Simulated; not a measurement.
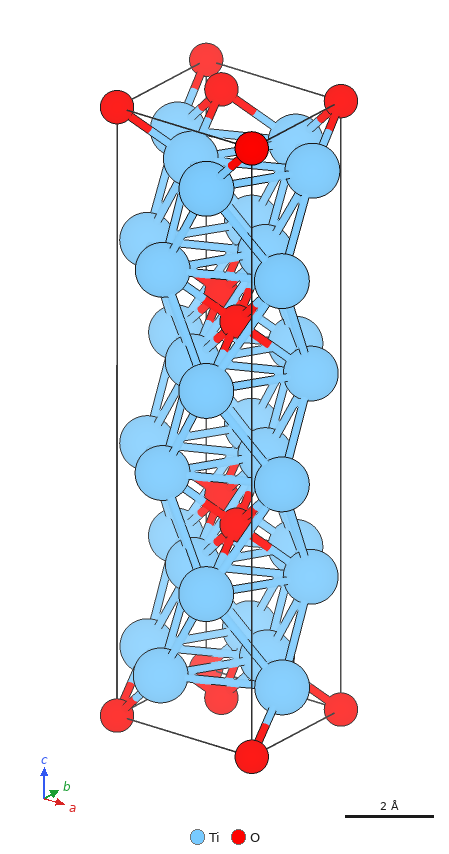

A ball-and-stick rendering, viewed slightly off an axis. The edges of the conventional unit cell are marked.

- The formula is Ti3O.
- The structure has P312 (No. 149) symmetry and a primitive hexagonal lattice.
- Cell content 18 Ti, 6 O; Z = 6.
- Taking every contact within bonding distance, one finds Ti 14 and O 6.

The starting point was a structure listed in the Materials Project. Earlier steps of the study, as a rule a relaxation of our own, may have changed the cell and positions, so they can lie some per cent off the listed ones. It went into a calculation with the program.

At this level of theory the run's own cell isn't at rest (stretched, at -4 GPa), so its distances can differ from those at equilibrium, the more so the softer the solid.

Time and hardware: the PBEsol single point behind this (24 atoms in its input) took 3.1 min (wall time) on 4 threads of Arm Neoverse V1, with a peak memory of 2.9 GiB. The host was shared, and the program was a development build.
